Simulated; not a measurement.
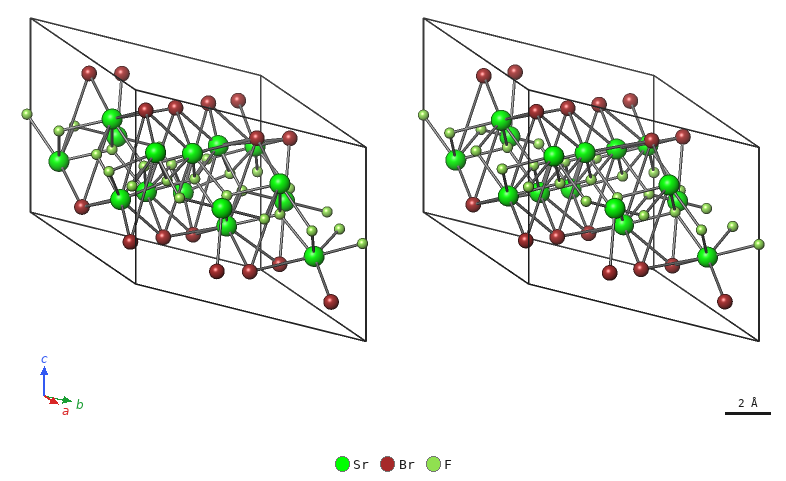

Two geometries of a defect cell of composition Sr$_{7}$Br$_{8}$F$_{8}$ (cell charge −2) (started half-way along a vacancy jump, in the symmetry of that start), drawn at one scale. One is the start of a relaxation, the other its converged end. A ball-and-stick model of the conventional cell (2 times the calculation's cell) (origin shifted), seen from a free direction. Lengths and directions refer to the drawn axes.

Computed with an electronic-structure code, DFT PBE, scalar-relativistic, plane waves, PAW. Settings: plane-wave cutoff 420 eV; k-point mesh 4 × 4 × 4; occupations gaussian; smearing width 0.05 eV; no spin polarisation; atoms relaxed in a fixed cell; force threshold 0.02 eV/Å; at most 60 steps.

### Which of the two is the end point?

The left one is the relaxed one. The energy falls by 19.527 eV per cell of the calculation in 6 geometry steps. Largest force component: 29 eV/Å at the start, 0.0037 eV/Å at the end. The largest moves, 0.71 Å, are those of F atoms. Largest moves by element: F 0.71 Å, Sr 0.28 Å, Br 0.14 Å. The cell doesn't change. Some distances before and after: F–Sr 1.499 → 2.207 Å, Br–Sr 3.255 → 3.030 Å, Br–Sr 3.255 → 3.431 Å, Br–Sr 4.039 → 4.201 Å. Bond angles that change, for instance: Sr–F–Sr 107.4° → 129.8°, Sr–F–Sr 126.3° → 115.1°, Sr–Br–Sr 113.0° → 121.1°.

Limits of the set-up: the periodic images lie only 8.5 Å apart, so the values are limited by the cell's size; the cell is charged, on a uniform background, and energies carry no finite-size correction.

The PBE relaxation behind this (23 atoms in its input) took 6.5 min of wall time on 4 threads of Arm Neoverse V1, with a peak memory of 2.2 GiB. Launch command: `dft run input.yaml --threads 4 --pin off --max-ram 9216MiB --backend cpu --events-out ev --progress --plain --runs-dir out`. The host was shared, and the program was a development build.
